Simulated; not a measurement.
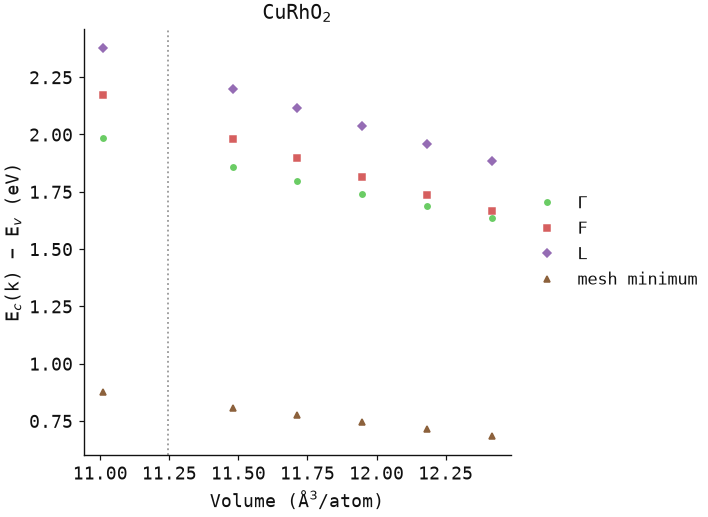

Lowest conduction level at each named k point, counted from the valence-band top at Z, and the lowest one over the whole k mesh (the mesh minimum, which lies off these points). In reduced coordinates of the cell that was run, F is (0.5, 0.5, 0), L is (0.5, 0, 0) and Z is (0.5, 0.5, 0.5). One run is left out (dotted line).

System: CuRhO₂, space group R-3m, 4 atoms in the primitive cell. The cell is scaled at fixed shape and fractional positions. At 11.71 Å³/atom, a = 3.075 Å, c = 17.165 Å (hexagonal axes). PBE, built-in PAW, no spin polarisation, no spin-orbit coupling, 10×10×10 k mesh, 420 eV cutoff, Fermi-Dirac smearing of 0.05 eV.

```csv
volume,Γ (eV),F (eV),L (eV),mesh minimum (eV)
11.01 Å³/atom,1.99,2.17,2.38,0.88
11.48 Å³/atom,1.86,1.98,2.20,0.81
11.71 Å³/atom,1.80,1.90,2.12,0.77
11.95 Å³/atom,1.74,1.81,2.04,0.74
12.18 Å³/atom,1.69,1.74,1.96,0.71
12.42 Å³/atom,1.63,1.66,1.88,0.69
```

Estimate the values at 11.24 Å³/atom.

Answer. Fits through the other points against the logarithm of the volume give 1.92 eV at Γ, 2.07 eV at F, 2.29 eV at L and 0.84 eV at the mesh minimum (straight lines). The run itself gives 1.92, 2.07, 2.29 and 0.84 eV, within 0.01 eV of the estimates.

LDA, GGA and most meta-GGA functionals understate gaps.

Run times: 7 timed runs behind this (PBE single point; inputs of 4 atoms) needed 3.9 to 6.5 s of wall time each (median 5.6 s), on 2 threads of Intel Xeon at 2.7 GHz. Launch command: `dft run input.yaml --threads 2 --pin off --max-ram 5120MiB --backend cpu --events-out ev --progress --plain --runs-dir out`. The hosts were shared, so the times are rough. The program was a development build.
